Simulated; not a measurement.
Ta2O5: several calculations on one system

## 1. Relaxation

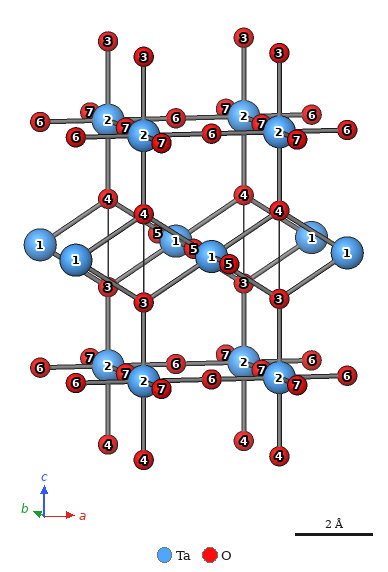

Solid Ta$_{2}$O$_{5}$ (set up in Pmmm), before the relaxation. The picture is a ball-and-stick view of the cell of the calculation, seen from a free direction.

Case: volume × 0.97, shape and atoms relaxed.

All numbers below come from an electronic-structure code, DFT PBE, scalar-relativistic, plane waves, PAW.

The input:
```yaml
crystal:
  lattice:
    - [3.6548013223, 0.0, 0.0]
    - [0.0, 3.8450607533, 0.0]
    - [0.0, 0.0, 6.4595118561]
  atoms:
    - { symbol: Ta, position: [0.5, 0.0, 0.5] }
    - { symbol: Ta, position: [0.0, 0.0, 0.0] }
    - { symbol: O, position: [0.0, 0.0, 0.3203435099] }
    - { symbol: O, position: [0.0, 0.0, 0.6796564901] }
    - { symbol: O, position: [0.5, 0.5, 0.5] }
    - { symbol: O, position: [0.5, 0.0, 0.0] }
    - { symbol: O, position: [0.0, 0.5, 0.0] }
basis:
  ecutwfc: 420
kpoints:
  mp_grid: { grid: [10, 10, 6] }
hamiltonian:
  xc: pbe
scf:
  occupations: { method: gaussian, width: 0.02 }
output:
  forces: true
  stress: true
  eigenvalues: true
relax:
  adjacent_minimum: "off"
  f_tol: 0.01
  max_steps: 30
  cell: { stress_tol: 0.1, fix: [volume] }
```

Run as
```bash
dft run input.yaml --threads 2 --pin off --max-ram 5120MiB --backend cpu --events-out ev --progress --plain --runs-dir out
```

> Where does the relaxation end?

The energy falls by 9.5 meV per cell of the calculation in 3 accepted moves (4 points after the start). Largest force component: 0.034 eV/Å at the start, 0.00016 eV/Å at the end. The pressure goes from 7.41 to 6.33 GPa. At 1 point the geometry stayed and the basis and grid were re-selected for the new cell (energy shift of 0.3 meV per cell of the calculation at most each time). The atoms keep their places relative to the cell (all moves are under 0.005 Å). The drawn cell changes at constant volume: a 3.655 → 3.672 Å (+0.5 %), b 3.845 → 3.857 Å (+0.3 %), c 6.460 → 6.410 Å (−0.8 %). Near-neighbour distances that change, for instance: Ta2–O3 2.069 → 2.056 Å, Ta2–O6 1.827 → 1.836 Å, Ta1–O5 1.923 → 1.928 Å. The space group stays Pmmm (No. 47).

## 2. Relaxation

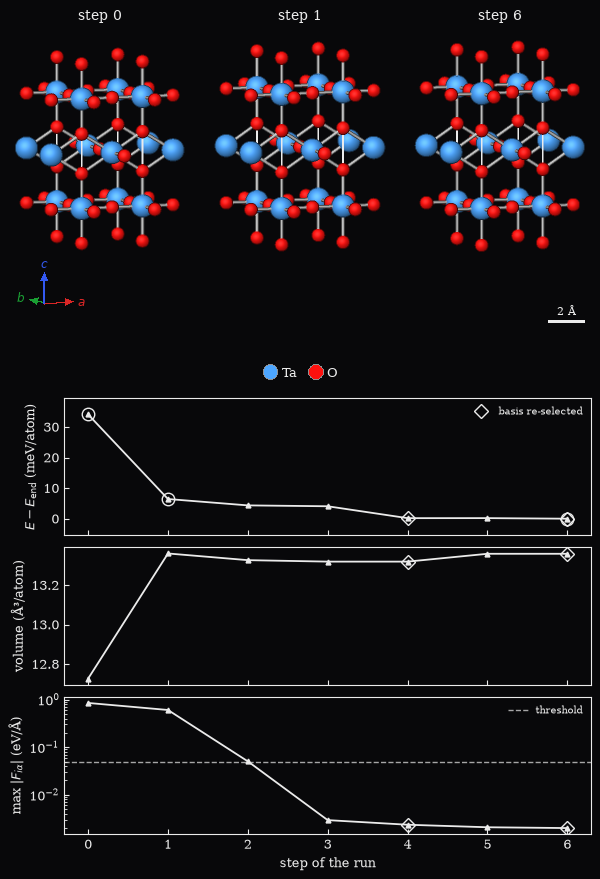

Frames of a relaxation of crystalline Ta2O5 (set up in Pmmm) (coarse preliminary run), marked on the history of the run. A ball-and-stick model of the cell of the calculation, seen slightly off an axis.

Level of theory: DFT PBE, scalar-relativistic, plane waves, PAW.

Input
```yaml
crystal:
  lattice:
    - [3.677, 0.0, 0.0]
    - [0.0, 3.897, 0.0]
    - [0.0, 0.0, 6.217]
  atoms:
    - { symbol: Ta, position: [0.5, 0.0, 0.5] }
    - { symbol: Ta, position: [0.0, 0.0, 0.0] }
    - { symbol: O, position: [0.0, 0.0, 0.319] }
    - { symbol: O, position: [0.0, 0.0, 0.681] }
    - { symbol: O, position: [0.5, 0.5, 0.5] }
    - { symbol: O, position: [0.5, 0.0, 0.0] }
    - { symbol: O, position: [0.0, 0.5, 0.0] }
basis:
  ecutwfc: 420
kpoints:
  mp_grid: { grid: [6, 6, 4] }
hamiltonian:
  xc: pbe
scf:
  occupations: { method: gaussian, width: 0.1 }
output:
  forces: true
  stress: true
  eigenvalues: true
relax:
  adjacent_minimum: "off"
  f_tol: 0.05
  max_steps: 80
  cell: { stress_tol: 0.5 }
```

Command:
```bash
dft run input.yaml --threads 2 --pin off --max-ram 5120MiB --backend cpu --events-out ev --progress --plain --runs-dir out
```

Q: What happens along the run?

A: The largest moves relative to the cell, 0.009 Å, are those of O3 and O4. O3 goes along +c. Ta stays in place. The volume changes by +5.0 %, with a 3.677 → 3.692 Å (+0.4 %), b 3.897 → 3.884 Å (−0.3 %), c 6.217 → 6.521 Å (+4.9 %). Some distances before and after: Ta2–O3 1.983 → 2.089 Å, Ta1–O3 2.156 → 2.186 Å, Ta2–O6 1.839 → 1.846 Å, Ta1–O5 1.948 → 1.942 Å. The space group stays Pmmm (No. 47). The energy falls by 34.1 meV per atom in 4 accepted moves (6 points after the start). Largest force component: 0.85 eV/Å at the start, 0.002 eV/Å at the end. Pressure: 8.56 GPa at the start and 0.13 GPa at the end. The SCF was repeated twice at an unchanged geometry on a basis and grid sized afresh for the cell, which shifted the energy by 3.9 meV per atom at most. Energy changes below include the shifts from bases selected anew. From step 0 to 1: volume +5.0 %, energy −27.7 meV per atom. From step 1 to 6: O atoms move most (0.02 Å), energy −6.4 meV per atom.

```csv
step,"E − E(0), meV/atom","largest force component, eV/Å","pressure, GPa","volume, Å³/atom",note
0,0.00,0.8499,8.56,12.726,
1,-27.66,0.6045,-1.04,13.360,
2,-29.74,0.0504,-0.39,13.326,
3,-30.02,0.0029,0.07,13.319,
4,-33.91,0.0024,0.54,13.319,"same geometry, new basis"
5,-33.90,0.0021,0.12,13.359,
6,-34.09,0.0020,0.13,13.359,"same geometry, new basis"
```

## 3. A change

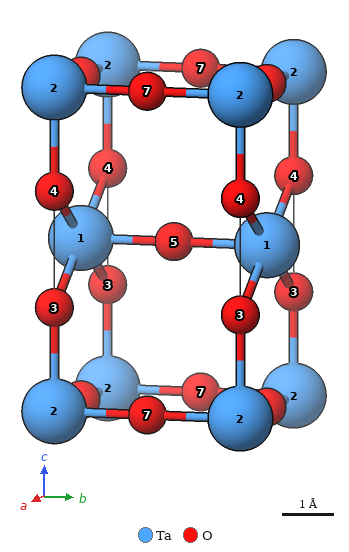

The starting point is a crystal of Ta$_{2}$O$_{5}$ (set up in Pmmm). The picture is a ball-and-stick view of the cell of the calculation, seen slightly off an axis.

Level of theory: DFT PBE, scalar-relativistic, plane waves, PAW. Settings: plane-wave cutoff 420 eV; k-point mesh 10 × 10 × 6; occupations gaussian; smearing width 0.02 eV; no spin polarisation.

Now this is done to it. The volume is changed by +3.0 %. The cell's shape and the atoms are relaxed at that volume.

Input file:
```yaml
crystal:
  lattice:
    - [3.7286555905, 0.0, 0.0]
    - [0.0, 3.9227596822, 0.0]
    - [0.0, 0.0, 6.590042213]
  atoms:
    - { symbol: Ta, position: [0.5, 0.0, 0.5] }
    - { symbol: Ta, position: [0.0, 0.0, 0.0] }
    - { symbol: O, position: [0.0, 0.0, 0.3203435099] }
    - { symbol: O, position: [0.0, 0.0, 0.6796564901] }
    - { symbol: O, position: [0.5, 0.5, 0.5] }
    - { symbol: O, position: [0.5, 0.0, 0.0] }
    - { symbol: O, position: [0.0, 0.5, 0.0] }
basis:
  ecutwfc: 420
kpoints:
  mp_grid: { grid: [10, 10, 6] }
hamiltonian:
  xc: pbe
scf:
  occupations: { method: gaussian, width: 0.02 }
output:
  forces: true
  stress: true
  eigenvalues: true
relax:
  adjacent_minimum: "off"
  f_tol: 0.01
  max_steps: 30
  cell: { stress_tol: 0.1, fix: [volume] }
```

Launched with:
```bash
dft run input.yaml --threads 2 --pin off --max-ram 5120MiB --backend cpu --events-out ev --progress --plain --runs-dir out
```

### What does the calculation give for the changed structure?

The energy rises by 6.8 meV per atom. Pressure: 0.0 GPa before, −5.3 GPa after. The principal stresses (compression positive) are −5.2 GPa along c and −5.4 GPa across it. The volume changes by +3.0 %, with a 3.692 → 3.711 Å (+0.5 %), b 3.884 → 3.910 Å (+0.7 %), c 6.525 → 6.643 Å (+1.8 %). No atom moves by more than 0.005 Å relative to the cell. Among the bonded contacts that change: O–Ta 2.090 → 2.126 Å, O–Ta 2.187 → 2.207 Å, O–Ta 1.942 → 1.955 Å, O–Ta 1.846 → 1.856 Å. The space group stays Pmmm (No. 47).

Drawn alike, the variant:

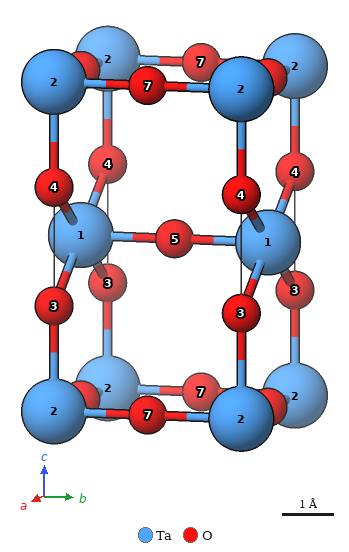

Wall times with 7 atoms in the input: PBE cell relaxation (2 runs), 28 to 44 s each; PBE fixed-volume relaxation (2 runs), 54 to 60 s each. They ran on 2 threads of Arm Neoverse V2. Each time covers all that its run computed. The hosts were shared, so the times are rough. The program was a development build.
